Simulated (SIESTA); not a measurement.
System: SiO2, space group R32 (No. 155), 9 atoms in the primitive cell.

```cif
data_structure
_symmetry_space_group_name_H-M 'R32:H'
_symmetry_Int_Tables_number 155
_cell_length_a 7.9511
_cell_length_b 7.9511
_cell_length_c 7.8496
_cell_angle_alpha 90.000
_cell_angle_beta 90.000
_cell_angle_gamma 120.000
_cell_volume 429.77
loop_
_atom_site_label
_atom_site_type_symbol
_atom_site_symmetry_multiplicity
_atom_site_Wyckoff_symbol
_atom_site_fract_x
_atom_site_fract_y
_atom_site_fract_z
_atom_site_occupancy
Si1 Si 9 e 0.78433 0.78433 0.50000 1
O1 O 9 d 0.00019 0.33333 0.33333 1
O2 O 9 e 0.19051 0.19051 0.50000 1
```

Method: LDA, PseudoDojo 0.4 standard (LDA files), DZP (energy shift 0.003 Ry) basis, no spin polarisation, no spin-orbit coupling, 5×5×5 k mesh (SIESTA).

What does the calculation give for the electronic structure?

There is a gap; over the k points computed it is 6.32 eV (indirect; the smallest direct gap on the k mesh is 6.41 eV). Within the window shown, the tallest peak of the filled states lies 0.9 eV under the valence-band top, at about 10 states per eV and cell.

The basis of atomic orbitals isn't converged, which shifts gaps and empty levels. LDA, GGA and most meta-GGA functionals understate gaps. The usual form of SiO2 is α-quartz.

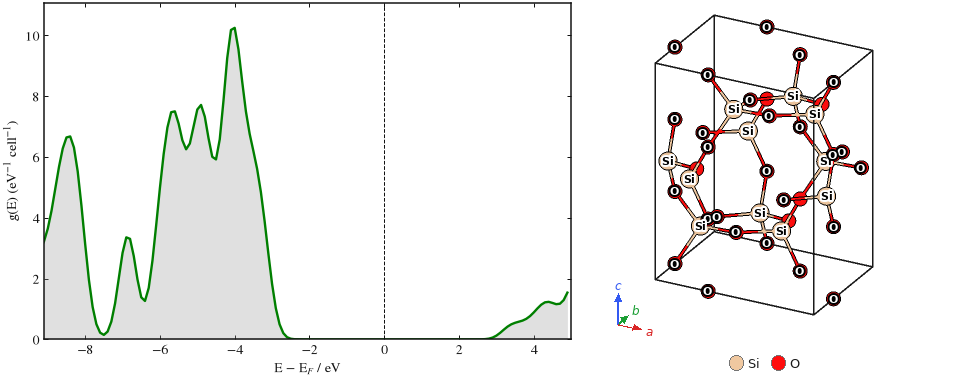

Density of states, beside the structure. Energies are counted from the Fermi level. The DOS curve is built from the levels of the k mesh with Gaussians 0.55 eV wide, which also blur the band edges; ripples of that width can come from the mesh.

Timing: the LDA band structure behind this (9 atoms in its input) took 85 s on one thread of Arm Neoverse V1. Launch command: `siesta SiO2.fdf > SiO2.out 2>&1`. The host was shared with other jobs.
